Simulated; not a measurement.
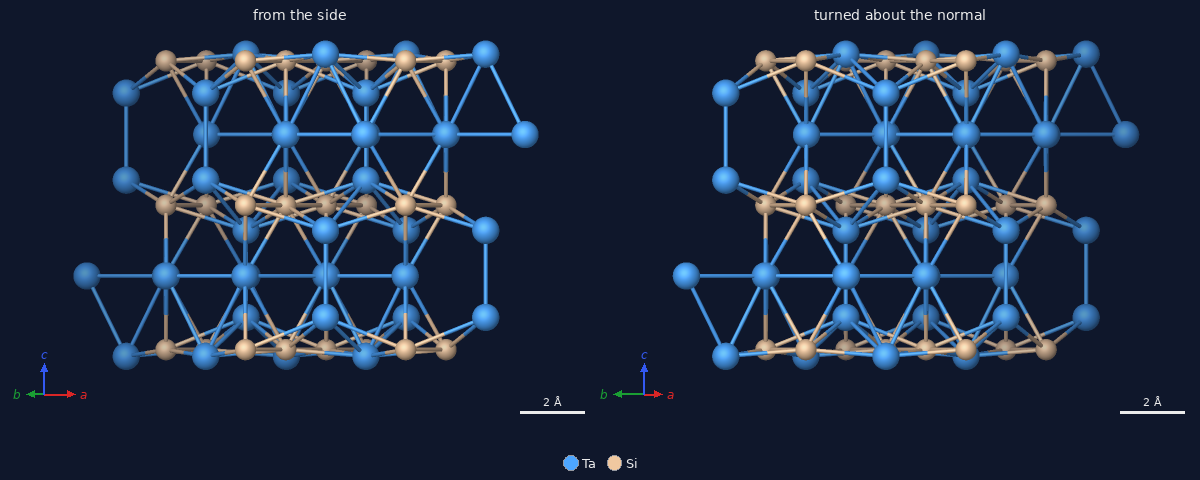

A ball-and-stick picture of a periodic slab, seen from the side and turned about the normal. The surface normal points up in side views; the vacuum is left out. 2×2 cells are drawn in the plane, with atoms at the edges repeated.

The cell holds 10 Ta, 6 Si. The slab was cut from bulk Ta2Si (I4/mcm).

Which atoms form the outer planes?

The top face ends in Si and Ta, the bottom face in Si and Ta. The two faces are alike.

How far apart are the outermost atoms along the normal?

About 10 Å from the lowest to the highest atom.

Go down through the slab and list the planes.

Nine planes: TaSi2 / Ta / Ta / Ta / Si / Ta / Ta / Ta / TaSi2.

What is the orientation of the surface?

(1 1 0).

The structure comes from a structure based on an entry of the Materials Project, from which, or from its relaxed cell, a slab was cut. The atoms were relaxed in a fixed cell with DFT PBE, scalar-relativistic, plane waves, PAW.

Time and hardware: the PBE relaxation behind this (16 atoms in its input) took 14 min on 2 threads of Intel Xeon at 2.5 GHz (Skylake/Cascade Lake), with a peak memory of 1.5 GiB. The host was shared, so the time is rough. The program was a development build.
